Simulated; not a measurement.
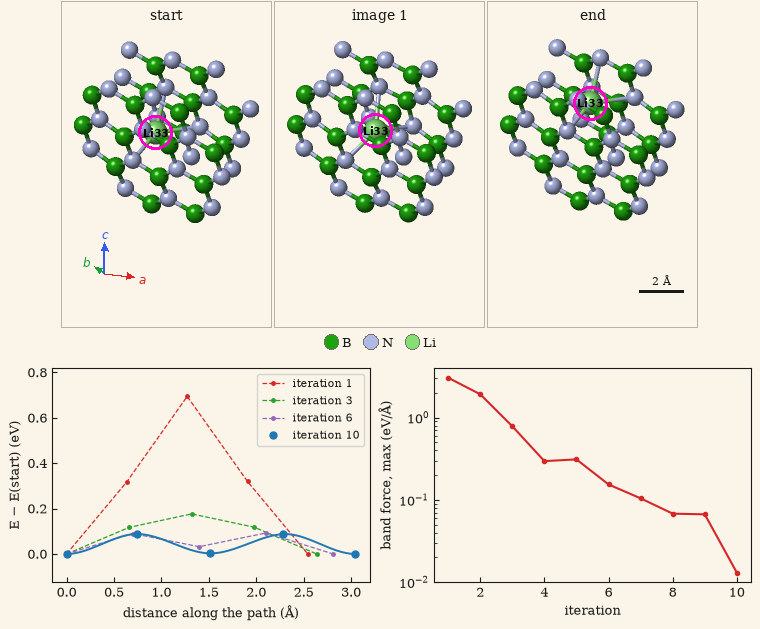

NEB run on a defect cell of composition LiB₁₆N₁₆ (cell charge +1) (33 atoms in the cell). Images are numbered from 0 (start) to 4 (end). The plot follows the band through its iterations. A ball-and-stick model of the atoms within 4.3 Å of the middle of the path, seen slightly off an axis. The moving atom is ringed, with any periodic copies. Bonds to atoms that aren't drawn are left out.

Computed with an electronic-structure code, DFT PBE+D3(BJ), scalar-relativistic, plane waves, PAW. Set-up: plane-wave cutoff 420 eV; k-point mesh 2 × 2 × 2; Gaussian smearing 0.02 eV; 3 movable images; climbing image.

**Judge this run.**

The run is converged, with reservations. The band converged in 10 iterations. The largest component of the band force went from 3.1 to 0.013 eV/Å. The climbing image converged on the top of the path. Its curvatures weren't checked. The first iteration put the highest image at 0.694 eV. The barrier is about 0.088 eV in both directions, with image 1 at the top; the ends have the same energy. The profile has 2 maxima (images 1, 3) with a dip at image 2 (0.003 eV), so the process runs in steps.

Limits of the set-up: the periodic images lie only 6.7 Å apart, so the values are limited by the cell's size; the cell is charged, on a uniform background, and energies carry no finite-size correction.

The run took 59 s on 4 threads of Intel(R) Xeon(R) 6975P-C (Granite Rapids) (shared host), peak memory 1.3 GiB.
